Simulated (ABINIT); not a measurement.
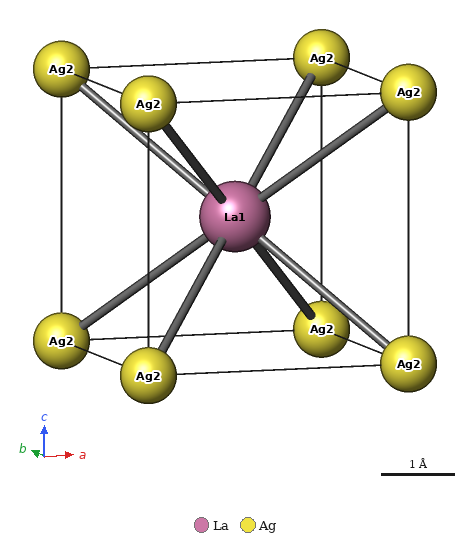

Fig. 1: The structure as given in the input (ball-and-stick view of the cell of the calculation, seen slightly off an axis; atoms are numbered from 1 in the order of the input). An atom can appear more than once, as a periodic image.

# LaAg: optical-spectrum calculation (part 1 of 2)

- system: LaAg (2 atoms in the cell)
- method: Kohn-Sham DFT of a periodic cell, PBEsol, PseudoDojo NC SR PBEsol v0.4.1 standard, no spin polarisation (ABINIT 10.8.3)

The structure derives from an entry of the Crystallography Open Database.

**Input**
```
ndtset 3

pp_dirpath "./"
pseudos "La.upf, Ag.upf"

acell 3*1.0
rprim
     7.1053702286     0.0000000000     0.0000000000
     0.0000000000     7.1053702286     0.0000000000
     0.0000000000     0.0000000000     7.1053702286
ntypat 2
znucl 57 47
natom 2
typat 1 2
xred
            1/2            1/2            1/2
            0.0            0.0            0.0

ecut 50.0

ngkpt 12 12 12
nshiftk 1
shiftk 0.5 0.5 0.5
istwfk *1

ixc -116133

occopt 3
tsmear 0.1 eV

nstep 80

iomode 3
prteig 0
prtebands 0

nband1 22
tolvrs1 1.0e-12
prtden1 1
prtwf1 0
kptopt1 1

iscf2 -3
getden2 1
nband2 27
nbdbuf2 4
tolwfr2 1.0e-12
nstep2 120
prtden2 0
kptopt2 1

optdriver3 8
wfk_task3 "wfk_optics_fullbz"
getwfk3 2
nband3 23
kptopt3 1
prtevk3 1
inclvkb3 2
```

**File optic.abi**
```
&FILES
 ddkfile_1 = 'runo_DS3_1_EVK.nc',
 ddkfile_2 = 'runo_DS3_2_EVK.nc',
 ddkfile_3 = 'runo_DS3_3_EVK.nc',
 wfkfile = 'runo_DS3_WFK.nc'
/
&PARAMETERS
 broadening = 0.003675,
 domega = 0.002,
 maxomega = 0.8,
 scissor = 0.000000,
 tolerance = 0.002
/
&COMPUTATIONS
 num_lin_comp = 1,
 lin_comp = 11,
 num_nonlin_comp = 0
/
```

Run on 4 threads of AMD EPYC (Zen 5), 32 GiB of memory available, shared host.

Launch command:
```bash
mpirun --bind-to none -np 4 abinit run.abi > log 2>&1
optic optic.abi > optic.log 2>&1
```

**Output**
```
.Version 10.8.3 of ABINIT
 DATASET    1 : space group Pm -3 m (#221); Bravais cP (primitive cubic)
================================================================================
 Values of the parameters that define the memory need for DATASET  1.
     intxc =       0    ionmov =       0      iscf =       7    lmnmax =       8
     lnmax =       8     mgfft =      48  mpssoang =       4    mqgrid =    3001
     natom =       2  nloc_mem =       1    nspden =       1   nspinor =       1
    nsppol =       1      nsym =      48    n1xccc =    2501    ntypat =       2
    occopt =       3   xclevel =       2
       mpw =        6080          nfft =      110592          nkpt =          56
================================================================================
================================================================================

 DATASET    2 : space group Pm -3 m (#221); Bravais cP (primitive cubic)
================================================================================
 Values of the parameters that define the memory need for DATASET  2.
     intxc =       0    ionmov =       0      iscf =      -3    lmnmax =       8
     lnmax =       8     mgfft =      48  mpssoang =       4    mqgrid =    3001
     natom =       2  nloc_mem =       1    nspden =       1   nspinor =       1
    nsppol =       1      nsym =      48    n1xccc =    2501    ntypat =       2
    occopt =       3   xclevel =       2
       mpw =        6080          nfft =      110592          nkpt =          56
================================================================================
================================================================================

 DATASET    3 : space group Pm -3 m (#221); Bravais cP (primitive cubic)
================================================================================
 Values of the parameters that define the memory need for DATASET  3.
     intxc =       0    ionmov =       0      iscf =       7    lmnmax =       8
     lnmax =       8     mgfft =      48  mpssoang =       4    mqgrid =    3001
     natom =       2  nloc_mem =       1    nspden =       1   nspinor =       1
    nsppol =       1      nsym =      48    n1xccc =    2501    ntypat =       2
    occopt =       3   xclevel =       2
       mpw =        6080          nfft =      110592          nkpt =          56
================================================================================
================================================================================

--------------------------------------------------------------------------------
------------- Echo of variables that govern the present computation ------------
--------------------------------------------------------------------------------
 -outvars: echo values of preprocessed input variables --------
            acell      1.0000000000E+00  1.0000000000E+00  1.0000000000E+00 Bohr
              amu      1.38905500E+02  1.07868200E+02
             ecut      5.00000000E+01 Hartree
           getden1          0
           getden2          1
           getden3          0
           getwfk1          0
           getwfk2          0
           getwfk3          2
             iscf1          7
             iscf2         -3
             iscf3          7
              ixc     -116133
           jdtset        1    2    3
                       outvar_i_n : Printing only first  50 k-points.
         kptrlatt       12    0    0      0   12    0      0    0   12
          kptrlen      8.52644427E+01
            natom           2
            nband1         22
            nband2         27
            nband3         23
           nbdbuf1          0
           nbdbuf2          4
           nbdbuf3          0
           ndtset           3
            ngfft          48      48      48
             nkpt          56
            nstep1         80
            nstep2        120
            nstep3         80
             nsym          48
           ntypat           2
                       prtocc : prtvol=0, do not print more k-points.
                       prtocc : prtvol=0, do not print more k-points.
                       prtocc : prtvol=0, do not print more k-points.
           occopt           3
        optdriver1          0
        optdriver2          0
        optdriver3          8
           prtden1          1
           prtden2          0
           prtden3          1
        prtebands           0
           prteig           0
           prtevk1          0
           prtevk2          0
           prtevk3          1
            prtwf1          0
            prtwf2          1
            prtwf3          1
            rprim      7.1053702286E+00  0.0000000000E+00  0.0000000000E+00
                       0.0000000000E+00  7.1053702286E+00  0.0000000000E+00
                       0.0000000000E+00  0.0000000000E+00  7.1053702286E+00
           shiftk      5.00000000E-01  5.00000000E-01  5.00000000E-01
          spgroup         221
           tolvrs1     1.00000000E-12
           tolvrs2     0.00000000E+00
           tolvrs3     0.00000000E+00
           tolwfr1     0.00000000E+00
           tolwfr2     1.00000000E-12
           tolwfr3     0.00000000E+00
           tsmear      3.67493222E-03 Hartree
            typat      1  2
         wfk_task1          0
         wfk_task2          0
         wfk_task3          7
                       outvars : Printing only first  50 k-points.
           xangst      1.8799999987E+00  1.8799999987E+00  1.8799999987E+00
                       0.0000000000E+00  0.0000000000E+00  0.0000000000E+00
            xcart      3.5526851143E+00  3.5526851143E+00  3.5526851143E+00
                       0.0000000000E+00  0.0000000000E+00  0.0000000000E+00
             xred      5.0000000000E-01  5.0000000000E-01  5.0000000000E-01
                       0.0000000000E+00  0.0000000000E+00  0.0000000000E+00
            znucl       57.00000   47.00000

================================================================================

 chkinp: Checking input parameters for consistency, jdtset=   1.

 chkinp: Checking input parameters for consistency, jdtset=   2.

 chkinp: Checking input parameters for consistency, jdtset=   3.

================================================================================
== DATASET  1 ==================================================================

--- !DatasetInfo
iteration_state: {dtset: 1, }
dimensions: {natom: 2, nkpt: 56, mband: 22, nsppol: 1, nspinor: 1, nspden: 1, mpw: 6080, }
cutoff_energies: {ecut:  50.0, pawecutdg:  -1.0, }
electrons: {nelect:   3.00000000E+01, charge:   0.00000000E+00, occopt:   3.00000000E+00, tsmear:   3.67493222E-03, }
meta: {optdriver: 0, ionmov: 0, optcell: 0, iscf: 7, paral_kgb: 0, }
...

 Real(R)+Recip(G) space primitive vectors, cartesian coordinates (Bohr,Bohr^-1):
 R(1)=  7.1053702  0.0000000  0.0000000  G(1)=  0.1407386  0.0000000  0.0000000
 R(2)=  0.0000000  7.1053702  0.0000000  G(2)=  0.0000000  0.1407386  0.0000000
 R(3)=  0.0000000  0.0000000  7.1053702  G(3)=  0.0000000  0.0000000  0.1407386
 Unit cell volume ucvol=  3.5872375E+02 bohr^3
 Angles (23,13,12)=  9.00000000E+01  9.00000000E+01  9.00000000E+01 degrees

 getcut: wavevector=  0.0000  0.0000  0.0000  ngfft=  48  48  48
         ecut(hartree)=     50.000   => boxcut(ratio)=   2.12229

--- Pseudopotential description ------------------------------------------------
- pspini: atom type   1  psp file is ./La.upf
  57.00000  11.00000  180301                  znucl, zion, pspdat
12 -116133 3 -1 1812                          pspcod,pspxc,lmax,lloc,mmax
     nproj     2     2     2     2

- pspini: atom type   2  psp file is ./Ag.upf
  47.00000  19.00000  180301                  znucl, zion, pspdat
12 -116133 2 -1 1538                          pspcod,pspxc,lmax,lloc,mmax
     nproj     2     2     2     0

   1.70193394E+03                                ecore*ucvol(ha*bohr**3)
--------------------------------------------------------------------------------

================================================================================

--- !BeginCycle
iteration_state: {dtset: 1, }
solver: {iscf: 7, nstep: 80, nline: 4, wfoptalg: 0, }
tolerances: {tolvrs: 1.00E-12, }
...

     iter   Etot(hartree)      deltaE(h)  residm     vres2
 ETOT  1  -189.66937043482    -1.897E+02 1.612E-01 1.250E+03
 ETOT  2  -189.81459255611    -1.452E-01 9.650E-02 1.781E+03
 ETOT  3  -190.02079473353    -2.062E-01 6.199E-02 7.004E+01
 ETOT  4  -190.02567082576    -4.876E-03 5.469E-02 2.513E+01
 ETOT  5  -190.02806969165    -2.399E-03 4.767E-02 1.242E+00
 ETOT  6  -190.02834944433    -2.798E-04 2.663E-02 2.190E-02
 ETOT  7  -190.02843076131    -8.132E-05 2.102E-02 1.940E-03
 ETOT  8  -190.02846451498    -3.375E-05 1.789E-02 1.319E-02
 ETOT  9  -190.02848249704    -1.798E-05 1.152E-02 2.587E-03
 ETOT 10  -190.02849084588    -8.349E-06 1.135E-02 3.393E-03
 ETOT 11  -190.02848977302     1.073E-06 5.156E-03 8.034E-02
 ETOT 12  -190.02849798120    -8.208E-06 4.339E-03 9.475E-03
 ETOT 13  -190.02849858002    -5.988E-07 3.392E-03 1.547E-02
 ETOT 14  -190.02850065719    -2.077E-06 1.634E-03 1.400E-05
 ETOT 15  -190.02850115536    -4.982E-07 1.747E-03 6.009E-05
 ETOT 16  -190.02850144085    -2.855E-07 1.407E-03 1.938E-04
 ETOT 17  -190.02850163685    -1.960E-07 1.443E-03 1.180E-05
 ETOT 18  -190.02850174570    -1.089E-07 1.238E-03 5.283E-07
 ETOT 19  -190.02850180978    -6.409E-08 1.162E-03 1.716E-05
 ETOT 20  -190.02850185313    -4.334E-08 9.392E-04 2.086E-07
 ETOT 21  -190.02850187887    -2.574E-08 8.756E-04 3.267E-06
 ETOT 22  -190.02850189582    -1.695E-08 6.406E-04 2.193E-09
 ETOT 23  -190.02850190630    -1.048E-08 6.066E-04 5.678E-07
 ETOT 24  -190.02850191313    -6.826E-09 4.091E-04 9.535E-08
 ETOT 25  -190.02850191753    -4.400E-09 4.742E-04 8.467E-08
 ETOT 26  -190.02850192033    -2.800E-09 3.087E-04 8.202E-07
 ETOT 27  -190.02850192210    -1.777E-09 3.954E-04 8.207E-08
 ETOT 28  -190.02850192310    -9.965E-10 2.545E-04 2.919E-06
 ETOT 29  -190.02850192394    -8.381E-10 3.506E-04 6.548E-08
 ETOT 30  -190.02850192443    -4.960E-10 2.304E-04 1.284E-08
 ETOT 31  -190.02850192478    -3.481E-10 3.739E-04 9.498E-08
 ETOT 32  -190.02850192503    -2.520E-10 2.110E-04 2.591E-09
 ETOT 33  -190.02850192521    -1.781E-10 4.464E-04 1.198E-08
 ETOT 34  -190.02850192528    -6.492E-11 1.892E-04 3.014E-10
 ETOT 35  -190.02850192536    -8.541E-11 5.163E-04 6.391E-08
 ETOT 36  -190.02850192543    -6.295E-11 1.706E-04 7.611E-10
 ETOT 37  -190.02850192548    -5.303E-11 5.776E-04 1.687E-09
 ETOT 38  -190.02850192551    -3.257E-11 1.615E-04 1.864E-08
 ETOT 39  -190.02850192556    -4.411E-11 6.188E-04 7.065E-10
 ETOT 40  -190.02850192559    -2.925E-11 1.682E-04 3.022E-10
 ETOT 41  -190.02850192561    -2.314E-11 6.342E-04 4.739E-10
 ETOT 42  -190.02850192561    -3.780E-12 1.729E-04 2.403E-09
 ETOT 43  -190.02850192564    -2.601E-11 6.148E-04 2.595E-09
 ETOT 44  -190.02850192565    -7.532E-12 1.752E-04 2.443E-09
 ETOT 45  -190.02850192568    -3.376E-11 5.664E-04 3.012E-09
 ETOT 46  -190.02850192567     1.023E-11 1.751E-04 5.869E-09
 ETOT 47  -190.02850192569    -2.581E-11 4.907E-04 1.031E-08
 ETOT 48  -190.02850192569     1.933E-12 1.725E-04 3.683E-09
 ETOT 49  -190.02850192572    -2.521E-11 3.994E-04 2.065E-09
 ETOT 50  -190.02850192573    -1.228E-11 1.676E-04 1.406E-09
 ETOT 51  -190.02850192573     3.524E-12 3.010E-04 6.369E-10
 ETOT 52  -190.02850192574    -1.361E-11 1.606E-04 1.732E-12
 ETOT 53  -190.02850192576    -1.523E-11 2.029E-04 4.796E-11
```

Timing: the ABINIT run behind this (2 atoms in its input) took 5.1 min of wall time on 4 MPI ranks of AMD EPYC 9R45 (Zen 5). The machine was shared with other jobs.
